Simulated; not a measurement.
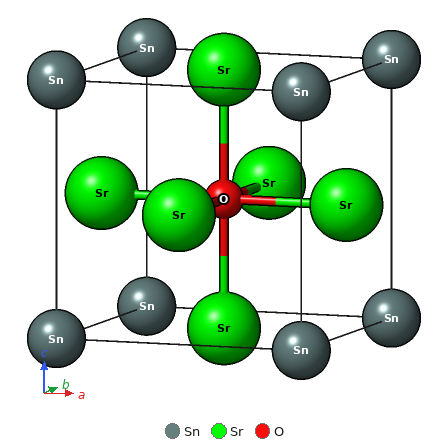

System: Sr₃SnO, space group Pm-3m (No. 221). The picture shows the conventional cell.

Starting cell:
```
CELL_PARAMETERS angstrom
5.12000 0.00000 0.00000
0.00000 5.12000 0.00000
0.00000 0.00000 5.12000
ATOMIC_POSITIONS crystal
Sn 0.00000 0.00000 0.00000
Sr 0.50000 0.50000 0.00000
Sr 0.50000 0.00000 0.50000
Sr 0.00000 0.50000 0.50000
O 0.50000 0.50000 0.50000
```

How it was computed, with an electronic-structure code: plane-wave DFT, no spin polarisation; energies at scaled volumes of the given cell, shape and fractions fixed, counted from the fit's minimum, third-order Birch-Murnaghan fit. Level: LDA.

- k mesh: 5×5×5
- occupations: Fermi–Dirac
- smearing width: 0.05 eV
- potentials: built-in PAW
- wave cutoff: 420 eV
- density cutoff: 1680 eV

What does the calculation give for the energy and pressure against volume? The volume takes the values 25.23, 25.77, 26.31, 26.84, 27.38, 27.92, 28.45 Å³/atom.

A third-order Birch–Murnaghan fit gives V0 = 25.35 Å³/atom, B0 = 54.1 GPa and B′ = 4.3. The energy rises from 0.08 meV/atom at volume 25.23 Å³/atom to 52.34 meV/atom at 28.45 Å³/atom. The pressure falls from 0.26 GPa at volume 25.23 Å³/atom to −4.88 GPa at 28.45 Å³/atom, and changes sign near 25.36 Å³/atom.

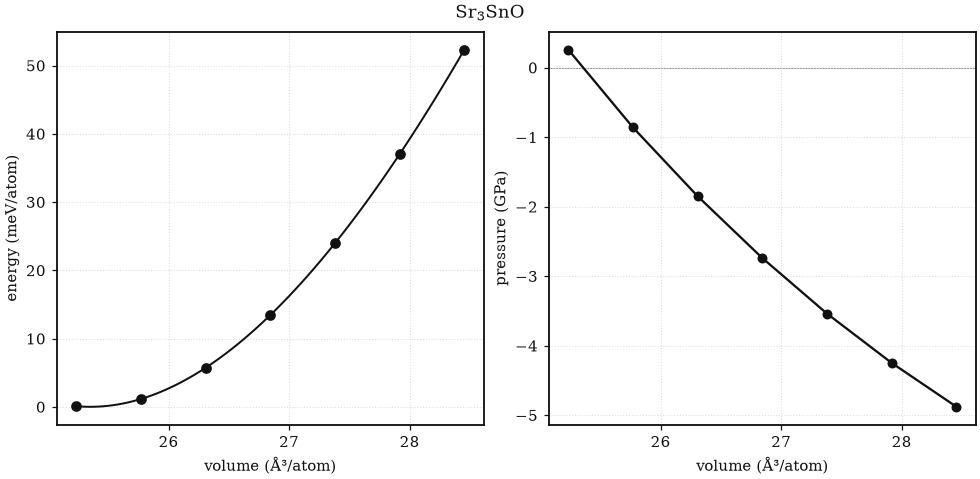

Cost: the LDA equation of state behind this (5 atoms in its input) needed 9.2 s of wall time on 2 threads of AMD EPYC 7B13 (Zen 3). The host was shared, and the program was a development build.
